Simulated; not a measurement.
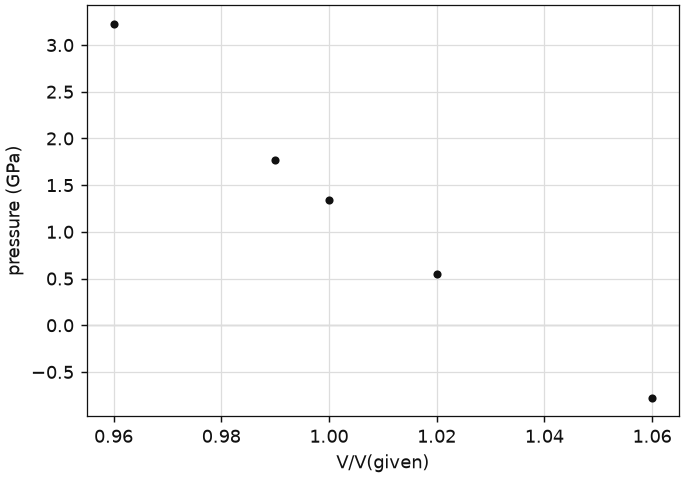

The figure shows the pressure against V/V(given).

How it was computed, with an electronic-structure code: periodic Kohn-Sham DFT of a crystal at fixed atoms, scaled to the stated factor times the given cell; pressure positive in compression, energy less spherical unpolarised free atoms. Level: PBE.

### For which of these solids was it computed?
A. CuI, Cmcm (No. 63), 29.8 Å³/atom
B. Sb, Fm-3m (No. 225), 24.5 Å³/atom
C. TiC, Fm-3m (No. 225), 10.1 Å³/atom

A, CuI: pressure from −0.775 GPa to 3.227 GPa. The others give: TiC, pressure from −12.3 GPa to 12.1 GPa; Sb, pressure from 4.0 GPa to 15.4 GPa.

For CuI, limits of the calculation: field gradient without spin-orbit coupling on heavy atoms; no spin-orbit coupling on heavy atoms; the atomic fractions, and in a volume scan the shape, are frozen while scaling, which makes layered, chain and framework solids too stiff.

For Sb, limits of the calculation: no spin-orbit coupling on heavy atoms; the volumes run don't bracket the minimum of the energy, so any equilibrium value is extrapolated.

Cost: 22 timed runs behind this took 1.4 to 51 s of wall time each (median 1.7 s), on one thread of various Intel Xeon processors. Launch command of the longest: `dft run input.yaml --threads 1 --pin off --max-ram 4096MiB --backend cpu --events-out ev --progress --plain --runs-dir out`. The hosts were shared, so the times are rough. The program was a development build.
